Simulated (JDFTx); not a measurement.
# Single-point calculation at one volume of an equation of state, with input and output: CsBr

System: CsBr (Pm-3m, 2 atoms in the cell).
Method: Kohn-Sham DFT of a periodic cell, PBEsol, PseudoDojo-SR-PBEsol-0.4.1-standard, no spin polarisation (JDFTx 1.7.0 (patched build)).

The structure derives from a Materials Project entry. It belongs to a series of runs on one base structure; here: volume scaled by 1.06.

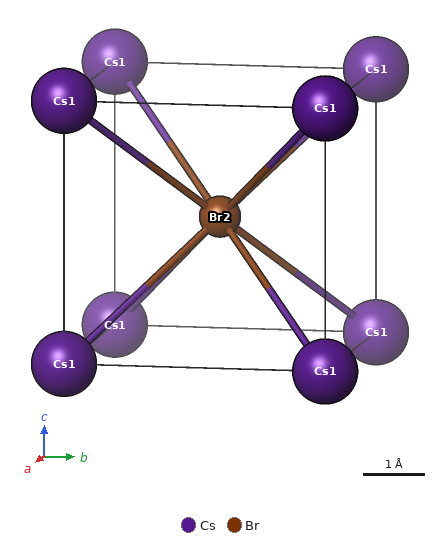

*The input geometry (ball-and-stick view of the cell of the calculation, seen slightly off an axis; atoms are numbered from 1 in the order of the input). An atom can appear more than once, as a periodic image.*

Near neighbours in the periodic cell (some may lie outside the picture): Cs has 8 Br at 3.82 Å; Br has 8 Cs at 3.82 Å.

Key numbers

```json
{"quantity": "outcome", "value": "converged"}
{"quantity": "space group (tolerance 0.01 Å)", "value": "Pm-3m (221)"}
{"quantity": "electrons treated", "value": "16"}
{"quantity": "free energy", "value": "−929.0767 eV"}
{"quantity": "gap on the k-point mesh", "value": "4.03 eV"}
{"quantity": "pressure", "value": "−1.37 GPa"}
{"quantity": "largest force (length of the vector)", "value": "under 0.001 eV/Å"}
{"quantity": "hardware", "value": "2 threads of Intel Xeon (Sapphire Rapids), 192 GiB of memory available, shared host"}
{"quantity": "wall time", "value": "60 s (CPU time 93 s)"}
{"quantity": "peak memory", "value": "0.1 GiB"}
```

Remarks

Notes on the run: WARNING: large normalization error in atomic orbital 2s (integral: 0.963582).

Input file
```
lattice \
    4.4104598805     0.0000000000     0.0000000000 \
    0.0000000000     4.4104598805     0.0000000000 \
    0.0000000000     0.0000000000     4.4104598805
latt-scale 1.889726124626 1.889726124626 1.889726124626
coords-type Lattice
ion Cs     0.0000000000     0.0000000000     0.0000000000 1
ion Br     0.5000000000     0.5000000000     0.5000000000 1

ion-species pseudo/Cs.upf
ion-species pseudo/Br.upf
elec-cutoff 25 200
elec-ex-corr gga-PBEsol
kpoint-folding 6 6 6
elec-smearing Fermi 0.0018374661
elec-n-bands 14
electronic-SCF nIterations 100 energyDiffThreshold 1e-09
electronic-minimize nIterations 30 energyDiffThreshold 1e-7
forces-output-coords Cartesian

dump-name run.$VAR
dump End Ecomponents EigStats BandEigs Kpoints Forces Stress
```

Launched with:
```bash
jdftx -c 2 -i CsBr.in -o CsBr.out
```

What the program printed
```
*************** JDFTx 1.7.0 (patched build) ***************

Input parsed successfully to the following command list (including defaults):
[... the input with its defaults ...]

---------- Setting up symmetries ----------

Found 48 point-group symmetries of the bravais lattice
Found 48 space-group symmetries with basis
Applied RMS atom displacement 0 bohrs to make symmetries exact.

---------- Initializing the Grid ----------
R =
[      8.33456            0            0  ]
[            0      8.33456            0  ]
[            0            0      8.33456  ]
unit cell volume = 578.96
G =
[   0.753871          0          0  ]
[          0   0.753871          0  ]
[          0          0   0.753871  ]
Minimum fftbox size, Smin = [  56  56  56  ]
Chosen fftbox size, S = [  56  56  56  ]

---------- Initializing tighter grid for wavefunction operations ----------
R =
[      8.33456            0            0  ]
[            0      8.33456            0  ]
[            0            0      8.33456  ]
unit cell volume = 578.96
G =
[   0.753871          0          0  ]
[          0   0.753871          0  ]
[          0          0   0.753871  ]
Minimum fftbox size, Smin = [  40  40  40  ]
Chosen fftbox size, S = [  40  40  40  ]

---------- Exchange Correlation functional ----------
Initalized PBEsol GGA exchange.
Initalized PBEsol GGA correlation.

---------- Setting up pseudopotentials ----------
Width of ionic core gaussian charges (only for fluid interactions / plotting) set to 0

Reading pseudopotential file 'pseudo/Cs.upf':
  'Cs' pseudopotential, 'PBESOL' functional
  Generated using ONCVPSP code by D. R. Hamann
  9 valence electrons, 3 orbitals, 8 projectors, 1001 radial grid points, with lMax = 3
    5S    l: 0   occupation:  2.0   eigenvalue: -0.984456
    5P    l: 1   occupation:  6.0   eigenvalue: -0.497784
    6S    l: 0   occupation:  1.0   eigenvalue: -0.076577
  WARNING: large normalization error in atomic orbital 2s (integral: 0.963582).
  Core radius for overlap checks: 2.04 bohrs.

Reading pseudopotential file 'pseudo/Br.upf':
  'Br' pseudopotential, 'PBESOL' functional
  Generated using ONCVPSP code by D. R. Hamann
  7 valence electrons, 2 orbitals, 6 projectors, 1001 radial grid points, with lMax = 2
    4S    l: 0   occupation:  2.0   eigenvalue: -0.739906
    4P    l: 1   occupation:  5.0   eigenvalue: -0.288675
  Core radius for overlap checks: 1.88 bohrs.

Initialized 2 species with 2 total atoms.

Folded 1 k-points by 6x6x6 to 216 k-points.

---------- Setting up k-points, bands, fillings ----------
Reduced to 20 k-points under symmetry.
Computing the number of bands and number of electrons
Calculating initial fillings.
nElectrons:  16.000000   nBands: 14   nStates: 20

----- Setting up reduced wavefunction bases (one per k-point) -----
average nbasis = 3455.690 , ideal nbasis = 3456.625

---------- Setting up ewald sum ----------
Optimum gaussian width for ewald sums = 2.962246 bohr.
Real space sum over 1331 unit cells with max indices [  5  5  5  ]
Reciprocal space sum over 2197 terms with max indices [  6  6  6  ]

---------- Allocating electronic variables ----------
Initializing wave functions:  linear combination of atomic orbitals
Note: number of bands (14) exceeds available atomic orbitals (9)
Cs pseudo-atom occupations:   s ( 2 1 )  p ( 6 )
Br pseudo-atom occupations:   s ( 2 )  p ( 5 )
	FillingsUpdate:  mu: +0.223636038  nElectrons: 16.000000
LCAOMinimize: Iter:   0  F: -34.0972885139716979  |grad|_K:  2.658e-03  alpha:  1.000e+00
	FillingsUpdate:  mu: +0.216704949  nElectrons: 16.000000
LCAOMinimize: Iter:   1  F: -34.1084390242689537  |grad|_K:  6.090e-05  alpha:  7.260e-01  linmin:  1.772e-01  cgtest: -8.317e-01
	FillingsUpdate:  mu: +0.216696445  nElectrons: 16.000000
[... 5 lines of inner loops ...]
LCAOMinimize: Iter:   4  F: -34.1084440685486854  |grad|_K:  1.000e-07  alpha:  9.837e-01  linmin:  3.423e-05  cgtest: -2.820e-05
	FillingsUpdate:  mu: +0.216834251  nElectrons: 16.000000
LCAOMinimize: Iter:   5  F: -34.1084440685662287  |grad|_K:  8.402e-09  alpha:  8.918e-01  linmin: -8.110e-03  cgtest:  3.083e-02
LCAOMinimize: Converged (|Delta F|<1.000000e-06 for 2 iters).

-------- Electronic minimization -----------
Will mix electronic density at each iteration.
	FillingsUpdate:  mu: +0.216834251  nElectrons: 16.000000
	FillingsUpdate:  mu: +0.191203685  nElectrons: 16.000000
SCF: Cycle:  0   F: -34.123388220689058   dF: -1.494e-02   |Residual|: 9.250e-02   |deigs|: 1.937e-01
	FillingsUpdate:  mu: +0.188167124  nElectrons: 16.000000
SCF: Cycle:  1   F: -34.140675108660808   dF: -1.729e-02   |Residual|: 2.688e-02   |deigs|: 1.761e-02
	FillingsUpdate:  mu: +0.186546765  nElectrons: 16.000000
SCF: Cycle:  2   F: -34.142862341396807   dF: -2.187e-03   |Residual|: 6.793e-03   |deigs|: 7.078e-03
	FillingsUpdate:  mu: +0.185614112  nElectrons: 16.000000
SCF: Cycle:  3   F: -34.142916669536497   dF: -5.433e-05   |Residual|: 1.355e-03   |deigs|: 1.841e-03
	FillingsUpdate:  mu: +0.185607127  nElectrons: 16.000000
SCF: Cycle:  4   F: -34.142927417588311   dF: -1.075e-05   |Residual|: 7.873e-04   |deigs|: 5.304e-04
	FillingsUpdate:  mu: +0.185547465  nElectrons: 16.000000
SCF: Cycle:  5   F: -34.142930910045351   dF: -3.492e-06   |Residual|: 1.892e-04   |deigs|: 1.771e-04
	FillingsUpdate:  mu: +0.185550737  nElectrons: 16.000000
SCF: Cycle:  6   F: -34.142933860903071   dF: -2.951e-06   |Residual|: 9.245e-05   |deigs|: 2.547e-04
	FillingsUpdate:  mu: +0.185554999  nElectrons: 16.000000
SCF: Cycle:  7   F: -34.142934943871808   dF: -1.083e-06   |Residual|: 3.083e-05   |deigs|: 7.673e-05
	FillingsUpdate:  mu: +0.185554711  nElectrons: 16.000000
SCF: Cycle:  8   F: -34.142936079297009   dF: -1.135e-06   |Residual|: 3.798e-05   |deigs|: 7.615e-05
	FillingsUpdate:  mu: +0.185554807  nElectrons: 16.000000
SCF: Cycle:  9   F: -34.142936430161271   dF: -3.509e-07   |Residual|: 4.120e-05   |deigs|: 2.690e-05
	FillingsUpdate:  mu: +0.185554853  nElectrons: 16.000000
SCF: Cycle: 10   F: -34.142936846188583   dF: -4.160e-07   |Residual|: 4.407e-05   |deigs|: 3.960e-05
	FillingsUpdate:  mu: +0.185558059  nElectrons: 16.000000
SCF: Cycle: 11   F: -34.142936971103232   dF: -1.249e-07   |Residual|: 5.798e-05   |deigs|: 2.021e-05
	FillingsUpdate:  mu: +0.185557715  nElectrons: 16.000000
SCF: Cycle: 12   F: -34.142937127116411   dF: -1.560e-07   |Residual|: 8.364e-05   |deigs|: 2.865e-05
	FillingsUpdate:  mu: +0.185556888  nElectrons: 16.000000
SCF: Cycle: 13   F: -34.142937171234458   dF: -4.412e-08   |Residual|: 1.143e-04   |deigs|: 1.286e-05
	FillingsUpdate:  mu: +0.185557324  nElectrons: 16.000000
SCF: Cycle: 14   F: -34.142937240820125   dF: -6.959e-08   |Residual|: 7.463e-05   |deigs|: 1.592e-05
	FillingsUpdate:  mu: +0.185557665  nElectrons: 16.000000
SCF: Cycle: 15   F: -34.142937261726345   dF: -2.091e-08   |Residual|: 5.977e-05   |deigs|: 5.889e-06
	FillingsUpdate:  mu: +0.185558663  nElectrons: 16.000000
SCF: Cycle: 16   F: -34.142937288780708   dF: -2.705e-08   |Residual|: 8.543e-07   |deigs|: 1.492e-05
	FillingsUpdate:  mu: +0.185558555  nElectrons: 16.000000
SCF: Cycle: 17   F: -34.142937297178200   dF: -8.397e-09   |Residual|: 7.294e-06   |deigs|: 3.574e-06
	FillingsUpdate:  mu: +0.185558581  nElectrons: 16.000000
SCF: Cycle: 18   F: -34.142937307572694   dF: -1.039e-08   |Residual|: 7.156e-06   |deigs|: 5.869e-06
	FillingsUpdate:  mu: +0.185558669  nElectrons: 16.000000
SCF: Cycle: 19   F: -34.142937311537246   dF: -3.965e-09   |Residual|: 2.398e-06   |deigs|: 2.708e-06
	FillingsUpdate:  mu: +0.185558691  nElectrons: 16.000000
SCF: Cycle: 20   F: -34.142937315815239   dF: -4.278e-09   |Residual|: 1.224e-06   |deigs|: 3.539e-06
	FillingsUpdate:  mu: +0.185558744  nElectrons: 16.000000
SCF: Cycle: 21   F: -34.142937317595241   dF: -1.780e-09   |Residual|: 7.156e-07   |deigs|: 2.830e-06
	FillingsUpdate:  mu: +0.185558759  nElectrons: 16.000000
SCF: Cycle: 22   F: -34.142937319467435   dF: -1.872e-09   |Residual|: 1.111e-06   |deigs|: 2.362e-06
	FillingsUpdate:  mu: +0.185558783  nElectrons: 16.000000
SCF: Cycle: 23   F: -34.142937320246105   dF: -7.787e-10   |Residual|: 7.382e-07   |deigs|: 1.094e-06
	FillingsUpdate:  mu: +0.185558782  nElectrons: 16.000000
SCF: Cycle: 24   F: -34.142937321084709   dF: -8.386e-10   |Residual|: 5.030e-07   |deigs|: 2.001e-06
SCF: Converged (|Delta E|<1.000000e-09 for 2 iters).

Setting wave functions to eigenvectors of Hamiltonian

# Stress tensor in Cartesian coordinates [Eh/a0^3]:
[  4.66373e-05            0            0  ]
[            0  4.66373e-05            0  ]
[            0            0  4.66373e-05  ]

# Ionic positions in lattice coordinates:
ion Cs   0.000000000000000   0.000000000000000   0.000000000000000 1
ion Br   0.500000000000000   0.500000000000000   0.500000000000000 1

# Forces in Cartesian coordinates:
force Cs   0.000000000000000  -0.000000000000000   0.000000000000000 1
force Br   0.000000000000000  -0.000000000000000   0.000000000000000 1

# Energy components:
   Eewald =      -28.1894025385258011
       EH =        4.7858859192478969
     Eloc =      -18.8913121745126915
      Enl =        5.5535301059281172
      Exc =      -12.0088629786422914
 Exc_core =        5.0732099545164768
       KE =        9.5340143909035877
-------------------------------------
     Etot =      -34.1429373210847089
       TS =        0.0000000000000015
-------------------------------------
        F =      -34.1429373210847089

IonicMinimize: Iter:   0  F: -34.142937321084709  |grad|_K:       -nan
IonicMinimize: None of the convergence criteria satisfied after 0 iterations.

#--- Lowdin population analysis ---
# oxidation-state Cs +0.751
# oxidation-state Br -0.673

Dumping 'run.eigStats' ...
	eMin: -0.645009 at state 0 ( [ +0.000000 +0.000000 +0.000000 ] spin 0 )
	HOMO: +0.086145 at state 9 ( [ +0.000000 +0.500000 +0.500000 ] spin 0 )
	mu  : +0.185559
	LUMO: +0.234147 at state 0 ( [ +0.000000 +0.000000 +0.000000 ] spin 0 )
	eMax: +0.461337 at state 9 ( [ +0.000000 +0.500000 +0.500000 ] spin 0 )
	HOMO-LUMO gap: +0.148002
	Optical gap  : +0.148948 at state 0 ( [ +0.000000 +0.000000 +0.000000 ] spin 0 )
Done!
```

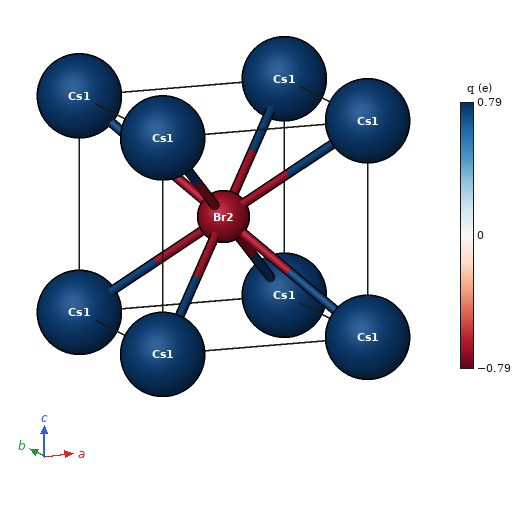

*Löwdin charges, as the colour of each atom (ball-and-stick view of the cell of the calculation, seen slightly off an axis; atoms are numbered from 1 in the order of the input).*

By element: Cs +0.75 and Br −0.67 e.
